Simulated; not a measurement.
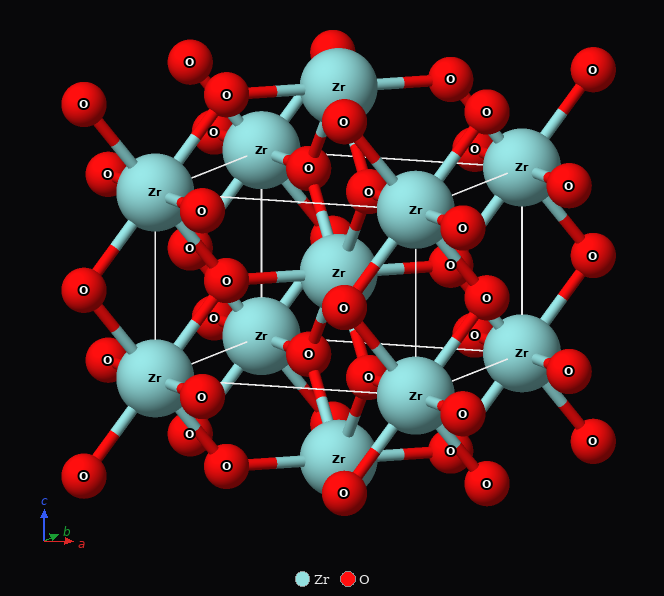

ZrO2, rutile, space group P4₂/mnm (No. 136), a = 4.868 Å, b = 4.868 Å, c = 3.259 Å, α = 90.00°, β = 90.00°, γ = 90.00°. View slightly off an axis, drawn as a ball-and-stick model. The parallelepiped is the conventional unit cell. The bonded neighbours beyond the faces are included. The cell is a structure listed in the Materials Project. Other forms of this composition are known.

One fixed geometry was run with a growing Hubbard U on Zr d. Alike in all runs: unnamed code; functional PBEsol; potentials built-in PAW; cutoff 420 eV; k mesh 5 × 5 × 6 on the run's cell of 6 atoms; occupations fermi-dirac, width 0.05 eV; no spin polarisation; no spin-orbit coupling.

```tsv
U (eV)	gap (eV)	pressure (GPa)
0	3.55	-2.8
2	3.85	-0.8
3	4.00	0.3
4	4.16	1.5
5	?	?
6	4.46	3.9
8	4.70	6.7
```

Question: Fill in the row that is left out.

Answer: At U = 5 eV the run gave a gap of 4.32 eV and a pressure of 2.7 GPa. A straight line between the neighbouring rows gives 4.31 eV, which is close.

Total energies at different U can't be compared. Gaps are the least found on the k-mesh, which misses some points of high symmetry; where the band edges lie there, the true gap is smaller, at times by an eV.

Caveat: the pressure holds a Pulay correction of +0.6 GPa for the finite cutoff.

Cost: 7 timed runs behind this (inputs of 6 atoms) took 4.1 to 5.8 s of wall time each (median 5.3 s), on 2 threads of Arm Neoverse V2. Launch command: `dft run input.yaml --threads 2 --pin off --max-ram 5632MiB --backend cpu --events-out ev --progress --plain --runs-dir out`. The hosts were shared with other jobs. The program was a development build.
